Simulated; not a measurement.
The coordinates of a crystal:

```yaml
crystal:
  lattice:
    - [5.46982, 0.00000, 0.00000]
    - [0.00000, 3.15800, 0.00000]
    - [-1.82327, 0.00000, 6.16333]
  atoms:
    - { symbol: W, position: [0.98956, 0.00000, 0.01049] }
    - { symbol: S, position: [0.24970, 0.00000, 0.74910] }
    - { symbol: S, position: [0.91900, 0.50000, 0.25700] }
    - { symbol: W, position: [0.48956, 0.50000, 0.01049] }
    - { symbol: S, position: [0.74970, 0.50000, 0.74910] }
    - { symbol: S, position: [0.41900, 0.00000, 0.25700] }
```

**What does this file describe?**

The formula is WS₂. The structure has Cm (No. 8) symmetry and a base-centred monoclinic lattice. The cell has 6 atoms, namely 2 W, 4 S. W is coordinated by six S in a distorted trigonal prismatic arrangement at 2.35 to 2.49 Å. Each S is bonded to three W in a trigonal pyramidal arrangement at 2.35 to 2.49 Å. Not all metal-metal contacts are counted. The bonds build WS2 layers parallel to (001).

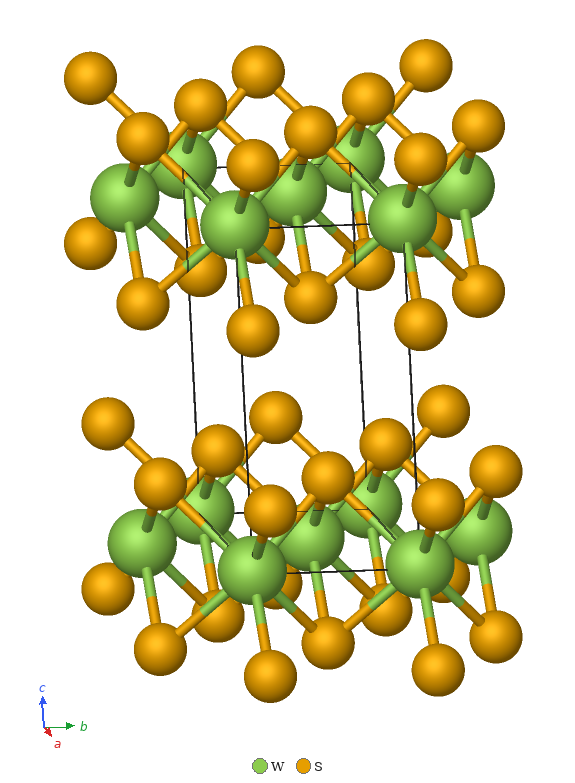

The figure gives a ball-and-stick picture of the atoms, viewed slightly off an axis. The conventional unit cell is outlined; an atom on or near a face, edge or corner is repeated at each equivalent position. Neighbours across the faces are drawn wherever a bond reaches them.

The model was built from a structure as deposited in the Crystallography Open Database. The cell was then strained or its atoms displaced on purpose. The program was used for an electronic-structure calculation on it.

At this level of theory the run's own cell isn't at rest (force components up to 2.3 eV/Å), so its distances can differ from those at equilibrium, the more so the softer the solid.

Run time: the r2SCAN single point behind this (3 atoms in its input) took 66 s on one thread of Intel Xeon Platinum 8375C (Ice Lake), with a peak memory of 0.94 GiB. The command was `dft run input.yaml --threads 1 --pin off --max-ram 2560MiB --backend cpu --events-out ev --progress --plain --runs-dir out`. The host was shared with other jobs. The program was a development build.
